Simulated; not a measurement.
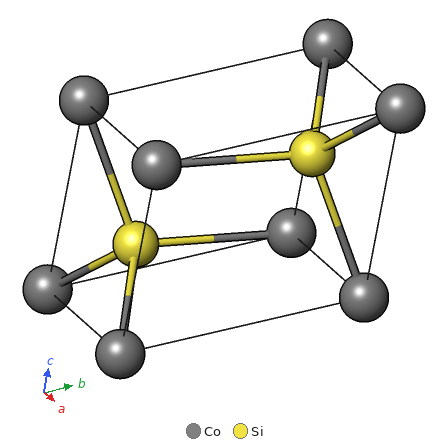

System: CoSi₂, space group Fm-3m (No. 225). The picture shows the cell.

Structure:
```yaml
crystal:
  lattice:
    - [0.00000, 2.67994, 2.67994]
    - [2.67994, 0.00000, 2.67994]
    - [2.67994, 2.67994, 0.00000]
  atoms:
    - { symbol: Co, position: [0.00000, 0.00000, 0.00000] }
    - { symbol: Si, position: [0.25000, 0.25000, 0.25000] }
    - { symbol: Si, position: [0.75000, 0.75000, 0.75000] }
```

Displacement pattern for amplitude 1 (x, y, z for each atom, in the order of the cell):
| atom | x | y | z |
| --- | --- | --- | --- |
| Co1 | −0.67 | −0.67 | 0.00 |
| Si2 | 0.71 | 0.71 | 0.00 |
| Si3 | 0.71 | 0.71 | 0.00 |

How it was computed, with an electronic-structure code: a normal mode of the cell frozen into a crystal at growing amplitude, by plane-wave density functional theory with PAW datasets, free energies less that of the undisturbed cell; scalar-relativistic. Level: PBE, no spin polarisation.

- wave cutoff: 420 eV
- k mesh: 16×16×16
- occupations: Gaussian
- smearing width: 0.15 eV
- k shift: (0, 0, 0) (mesh steps)
- start: relaxed

The points at mode amplitude −0.225, −0.075, 0.15 and 0.3 follow from computed ones by symmetry.

Describe the result: the energy change against mode amplitude. The mode amplitude takes the values −0.3000, −0.2250, −0.1500, −0.0750, 0.0000, 0.0375, 0.0750, 0.1125, 0.1500, 0.1875, 0.2250, 0.2625, 0.3000 Å.

The energy rises on both sides of the starting structure, which is therefore the lowest of these points. The energy change is 2468.8 meV/cell at mode amplitude −0.3000 Å and 2468.8 meV/cell at 0.3000 Å; the lowest computed point is at mode amplitude 0.0000 Å (0.0 meV/cell), in a single well. The harmonic force constant k (E = k x²/2 near the start) is 44.1 eV/Å². The phonon wavenumber is 330 cm⁻¹.

```tsv
mode amplitude, largest move (Å)	energy change (meV/cell)
-0.3000	2468.8
-0.2250	1271.1
-0.1500	527.2
-0.0750	125.9
0.0000	0.0
0.0375	31.1
0.0750	125.9
0.1125	288.9
0.1500	527.2
0.1875	850.5
0.2250	1271.1
0.2625	1804.7
0.3000	2468.8
```

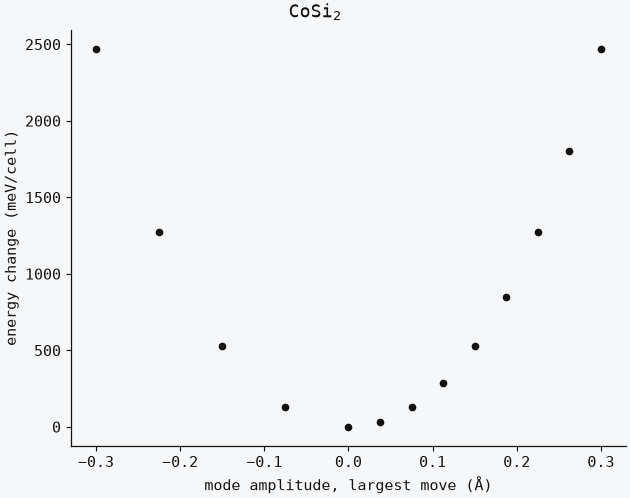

Note: no spin polarisation, a magnetic state may lie lower.

Cost: 9 of the runs behind this (PBE single point; inputs of 3 atoms) took 5.2 to 57 s of wall time each (median 38 s), on 1 to 2 threads of AMD EPYC 7R43 (Zen 3) or Intel Xeon at 2.5 GHz (Skylake/Cascade Lake). Launch command of the longest: `dft run input.yaml --threads 2 --pin off --max-ram 5120MiB --backend cpu --events-out ev --progress --plain --runs-dir out`. The hosts were shared, and the program was a development build.
